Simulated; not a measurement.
A series of calculations on P

Part 1: Relaxation

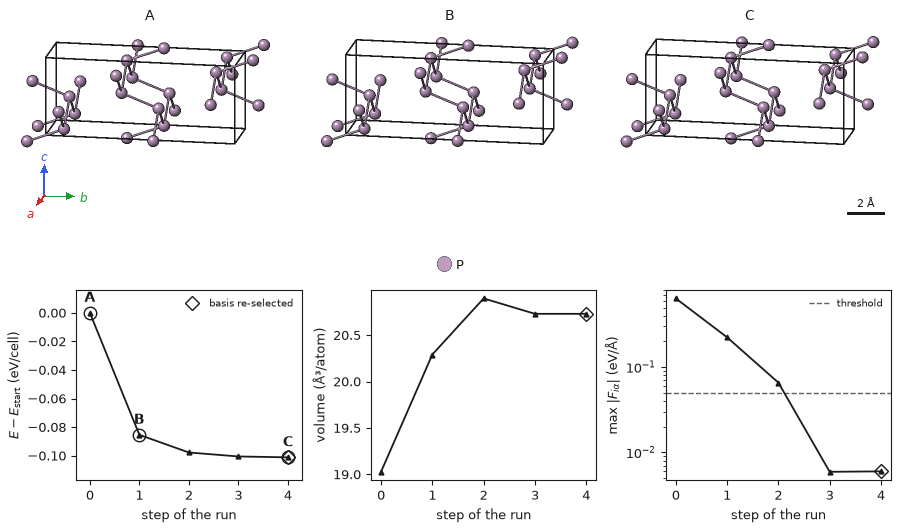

Frames of a relaxation of a crystal of P (set up in Cmce) (coarse preliminary run), marked on the history of the run. A ball-and-stick model of the conventional cell (2 times the calculation's cell), seen slightly off an axis. Lengths and directions refer to the drawn axes.

All numbers below come from an electronic-structure code, DFT r2SCAN, scalar-relativistic, plane waves, PAW.

Input
```yaml
crystal:
  lattice:
    - [1.655, -5.25, 0.0]
    - [1.655, 5.25, 0.0]
    - [0.0, 0.0, 4.38]
  atoms:
    - { symbol: P, position: [0.098, 0.902, 0.91] }
    - { symbol: P, position: [0.598, 0.402, 0.59] }
    - { symbol: P, position: [0.902, 0.098, 0.09] }
    - { symbol: P, position: [0.402, 0.598, 0.41] }
basis:
  ecutwfc: 500
kpoints:
  mp_grid: { grid: [6, 6, 4] }
hamiltonian:
  xc: r2scan
scf:
  occupations: { method: gaussian, width: 0.1 }
output:
  forces: true
  stress: true
  eigenvalues: true
relax:
  adjacent_minimum: "off"
  f_tol: 0.05
  max_steps: 80
  cell: { stress_tol: 0.5 }
```

Command:
```bash
dft run input.yaml --threads 2 --pin off --max-ram 5120MiB --backend cpu --events-out ev --progress --plain --runs-dir out
```

Question: What happens along the run?

Answer: The largest moves relative to the cell, 0.029 Å, are those of P1, P2, P3 and P4. P3 goes along [0 −2 −1]. The drawn cell changes as follows: a 3.310 → 3.306 Å (−0.1 %), b 10.500 → 10.998 Å (+4.7 %), c 4.380 → 4.561 Å (+4.1 %); the volume changes by +8.9 %. Among the contacts that change: P1–P3 2.204 → 2.249 Å, P1–P2 2.169 → 2.213 Å. Among the angles between lasting bonds that change: P2–P1–P2 99.5° → 96.6°. The space group stays Cmce (No. 64). Over 3 accepted moves (4 points after the start) the energy falls by 0.101 eV per cell of the calculation. The largest force component goes from 0.64 to 0.006 eV/Å. Pressure: 5.07 GPa at the start and −0.03 GPa at the end. The SCF was repeated once at an unchanged geometry on a basis and grid sized afresh for the cell, which shifted the energy by 0.6 meV per cell of the calculation at most. The run took 6.9 s on 2 threads of AMD EPYC 9R45 96-Core Processor (Zen 5), on a shared host, peak memory 0.78 GiB. Energy changes below include the shifts from bases selected anew. From step 0 to 1: P atoms move most (0.04 Å), volume +6.6 %, energy −85.4 meV per cell of the calculation. From step 1 to 4: volume +2.2 %, energy −15.7 meV per cell of the calculation.

| step | E − E(0), meV/atom | largest force component, eV/Å | pressure, GPa | volume, Å³/atom | note |
| --- | --- | --- | --- | --- | --- |
| 0 | 0.00 | 0.6392 | 5.07 | 19.028 |  |
| 1 | -21.35 | 0.2235 | 2.13 | 20.292 |  |
| 2 | -24.43 | 0.0657 | -0.48 | 20.896 |  |
| 3 | -25.13 | 0.0059 | -0.03 | 20.730 |  |
| 4 | -25.28 | 0.0060 | -0.03 | 20.730 | same geometry, new basis |

Part 2: Relaxation

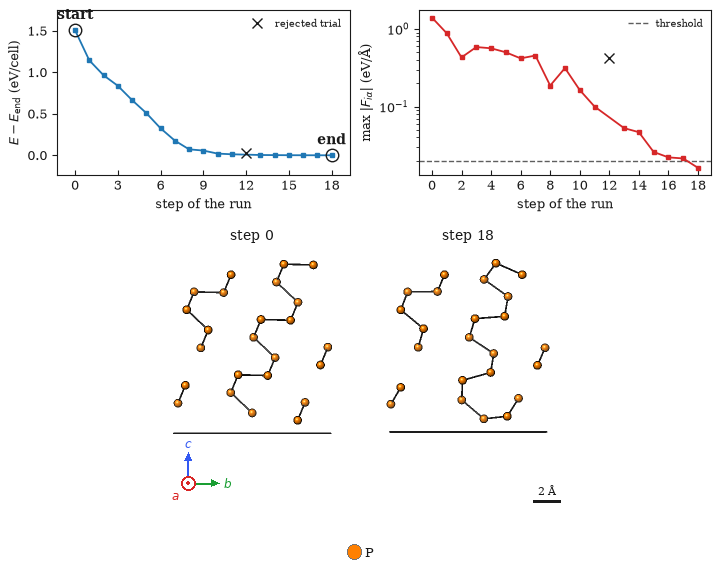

First and last geometry of a relaxation of a slab of composition P (cut from the Cmce phase), with the history of the run. Style: ball-and-stick. Shown: the 2 × 1 repeat of the cell, outlined in the plane, without the vacuum (origin shifted), along the a axis.

Case: (0 1 1) slab, atoms relaxed. The slab is the (0 1 1) face of P.

Computed with DFT r2SCAN, scalar-relativistic, plane waves, PAW. Set-up: plane-wave cutoff 500 eV; k-point mesh 11 × 3 × 1; occupations gaussian; smearing width 0.05 eV; no spin polarisation; dipole correction; atoms relaxed in a fixed cell; force threshold 0.02 eV/Å; at most 60 steps.

**Did the run converge, and what did it change?**

It converged. The largest moves relative to the layer's centre, 1.27 Å, are those of P atoms. The cell stays as it was. Among the contacts that change: P–P 3.870 → 2.436 Å, P–P 3.497 → 2.579 Å, P–P 2.211 → 2.305 Å, P–P 2.252 → 2.184 Å. New near contacts form, among them: P–P (3.87 → 2.44 Å). Among the angles between lasting bonds that change: P–P–P 103.8° → 89.6°, P–P–P 103.8° → 114.5°, P–P–P 103.8° → 98.3°. After 17 accepted moves (18 points after the start) the energy has fallen by 1.509 eV per cell of the calculation. Largest force component: 1.4 eV/Å at the start, 0.016 eV/Å at the end. The line search rejected the trial step at point 12 of the run, counted from 0. Cost: 18 min on 2 threads of AMD EPYC 9R45 96-Core Processor (Zen 5), on a shared host, peak memory 3.9 GiB.

Part 3: A change

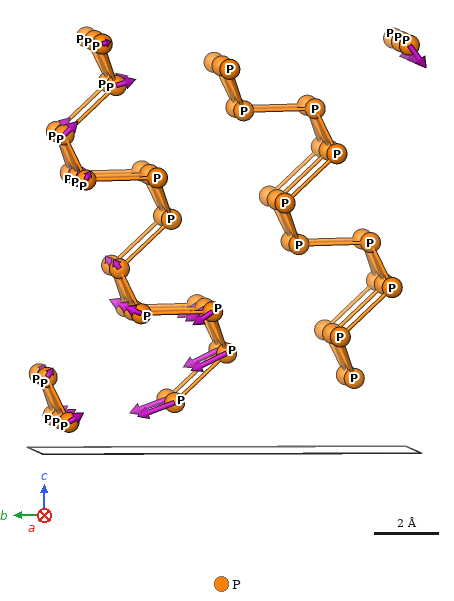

A (0 1 1) slab of P as cut from the relaxed bulk. The purple arrows show how the atoms are displaced, at true length. Style: ball-and-stick. Shown: the 2 × 1 repeat of the cell, outlined in the plane, without the vacuum, from a free direction.

Level of theory: DFT r2SCAN, scalar-relativistic, plane waves, PAW. (plane-wave cutoff 500 eV; occupations gaussian; no spin polarisation) The k-mesh is chosen for each cell (12×12×8, 11×3×1). Smearing widths differ between the runs.

> Describe the change and its computed effect.

The atoms of the slab are relaxed at the bulk's in-plane cell. The surface energy (mean of the two faces) falls from 1.20 to 0.89 J/m². The top spacing, between the P2 and P planes, goes from 0.77 to 0.44 Å (−42.8 %), the bottom one (P to P) from 0.56 to -0.19 Å (−134.7 %). The top plane rumples by 0.88 Å. The cell doesn't change. The largest moves relative to the layer's centre, 1.27 Å, are those of P atoms. Among the bonded contacts that change: P–P 3.870 → 2.436 Å, P–P 2.211 → 2.154 to 2.305 Å, P–P 2.252 → 2.184 to 2.275 Å. New contacts form: P–P (3.87 → 2.44 Å).
